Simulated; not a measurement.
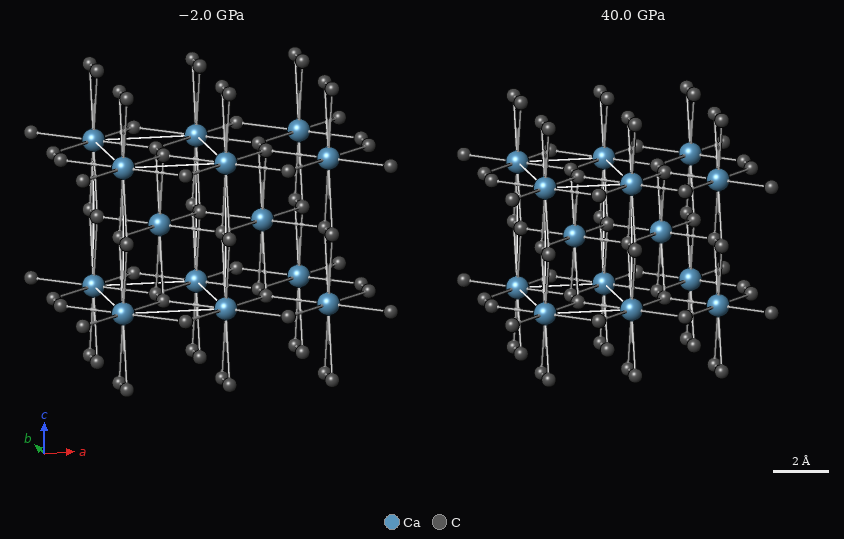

Crystalline CaC2 (set up in Immm), relaxed (cell and atoms) at several target pressures. The picture shows the first and the last member. The picture is a ball-and-stick view of the conventional cell (2 times the calculation's cell), repeated 2 × 1 × 1 with one cell outlined, seen slightly off an axis. Lengths and directions refer to the drawn axes.

Computed with an electronic-structure code: DFT PBE, scalar-relativistic, plane waves, PAW. (plane-wave cutoff 420 eV; k-point mesh 10 × 10 × 10; occupations gaussian; smearing width 0.02 eV; no spin polarisation; cell and atoms relaxed; force threshold 0.008 eV/Å)

```csv
pressure (GPa),volume (Å³/atom),a (Å),b (Å),c (Å),band gap (eV)
−2.0,17.143,3.841,4.926,5.437,2.48
0.0,16.521,3.787,4.887,5.356,2.38
2.0,15.992,3.739,4.854,5.287,2.28
5.0,?,?,?,?,?
10.0,14.464,3.590,4.756,5.084,1.93
20.0,13.229,3.450,4.681,4.914,1.57
40.0,11.671,3.236,4.614,4.691,0.92
```

Estimate the missing row from the others, and compare with the calculation.

Answer. Murnaghan's form V = V₀(1 + B′P/B₀)^(−1/B′), with V₀ = 16.521 Å³ from the row at zero pressure, fits the other rows with B₀ = 58.9 GPa and B′ = 3.52 (largest miss 0.015 Å³). At 5.0 GPa it gives 16.521 × (1 + 3.52 × 5.0/58.9)^(−1/3.52) = 15.338 Å³ per atom. The calculation gives 15.321 Å³/atom (a = 3.675 Å, b = 4.811 Å, c = 5.198 Å). The estimate is 0.017 Å³/atom too high. For the gap a parabola through the rows 0.0, 2.0, 10.0 gives 2.14 eV, and the calculation 2.14 eV (semilocal gaps, lower than measured ones as a rule). From the first member to the last: Ca–Ca 3.841 → 3.236 Å, C–Ca 2.790 → 2.425 Å, C–Ca 2.655 → 2.339 Å.

The whole series:

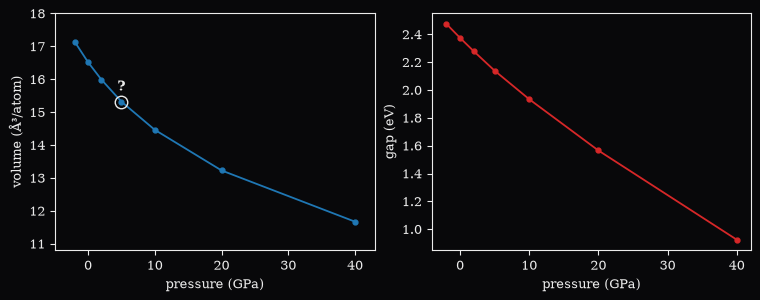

Time and hardware: 7 of the runs behind this (inputs of 3 atoms) took 21 to 35 s of wall time each (median 26 s), on one thread (processor not recorded). Of these: PBE cell relaxation, 25 s. The program was a development build.
